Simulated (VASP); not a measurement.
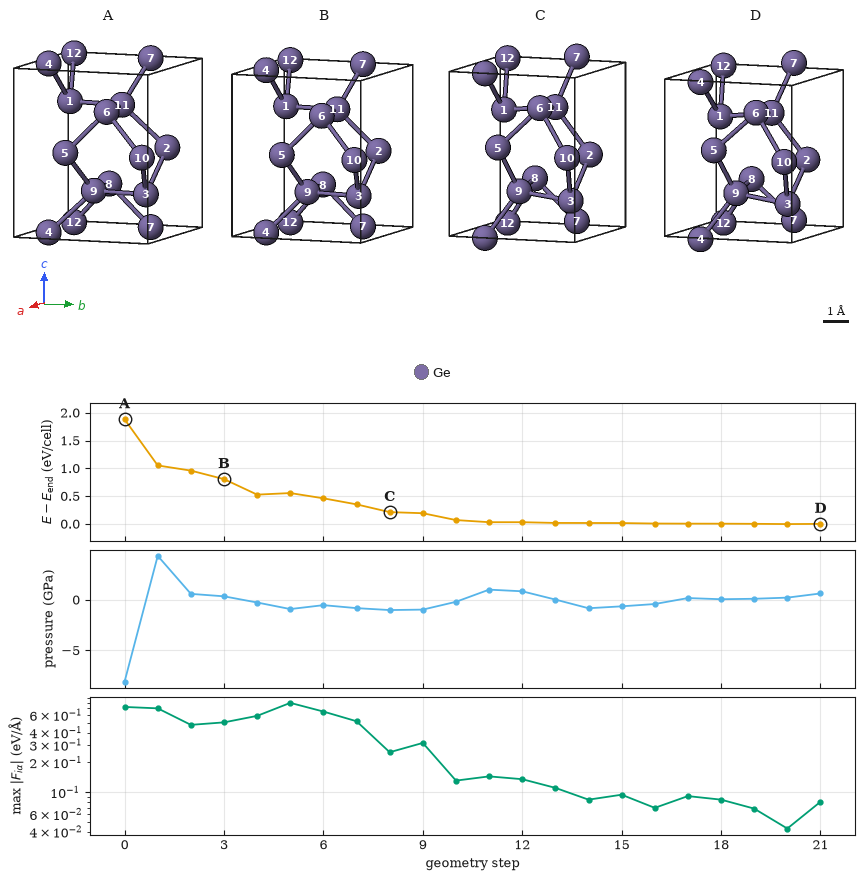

Frames of a relaxation of crystalline Ge (set up in P4_32_12), marked on the history of the run. Style: ball-and-stick. Shown: the cell of the calculation, slightly off an axis.

The run lets cell and atoms move.

Theory: Kohn-Sham DFT of a periodic cell, RPBE with D3(BJ), VASP PAW PBE potentials, recommended in VASP 6.6.1.

Input
```
SYSTEM = Ge
PREC = Accurate
ENCUT = 600
EDIFF = 1E-6
ISMEAR = -1
SIGMA = 0.05
LREAL = .FALSE.
LASPH = .TRUE.
NELM = 80
ALGO = Normal
ISIF = 3
LWAVE = .FALSE.
LCHARG = .FALSE.
GGA = RP
IVDW = 12
IBRION = 2
NSW = 40
EDIFFG = -0.005
```

Command:
```bash
cat potpaw_PBE.64/Ge_d/POTCAR > POTCAR
mpirun -np 1 vasp_std > vasp.out
```

Q: Describe the path.

A: The run was cut off at its time limit before it had confirmed the relaxation, so the last structure need not be the relaxed one. Over 21 geometry steps the energy falls by 1.881 eV per cell of the calculation. The largest force component goes from 0.72 to 0.08 eV/Å. Pressure: −8.08 GPa at the start and 0.62 GPa at the end. The largest moves relative to the cell, 0.33 Å, are those of 8 atoms (Ge1, Ge2, Ge3, Ge4 and others). Ge1 goes roughly along [−1 0 −2]. Cell: a = b 5.930 → 5.621 Å (−5.2 %), c 6.980 → 6.492 Å (−7.0 %). Volume −16.4 %. Some distances before and after: Ge1–Ge12 2.551 → 2.417 Å, Ge1–Ge2 2.469 → 2.445 Å, Ge1–Ge11 2.439 → 2.423 Å. Among the angles between lasting bonds that change: Ge2–Ge11–Ge7 99.8° → 115.2°, Ge1–Ge11–Ge2 131.8° → 117.2°, Ge2–Ge1–Ge11 135.0° → 145.3°. The space group stays P4_32_12 (No. 96). The volume changes by over a tenth within one run on a fixed set of plane waves, so the end point should be relaxed again from the new cell. From step 0 to 3: Ge atoms move most (0.06 Å), volume −11.5 %, energy −1.076 eV per cell of the calculation. From step 3 to 8: Ge atoms move most (0.26 Å), volume −3.7 %, energy −0.593 eV per cell of the calculation. From step 8 to 21: Ge atoms move most (0.06 Å), volume −2.0 %, energy −0.212 eV per cell of the calculation.

The RPBE+D3(BJ) cell relaxation behind this (12 atoms in its input) was stopped at its time limit after 69 min of wall time on one MPI rank of Intel Xeon 6975P-C (Granite Rapids). The host was shared with other jobs, which can slow a run.
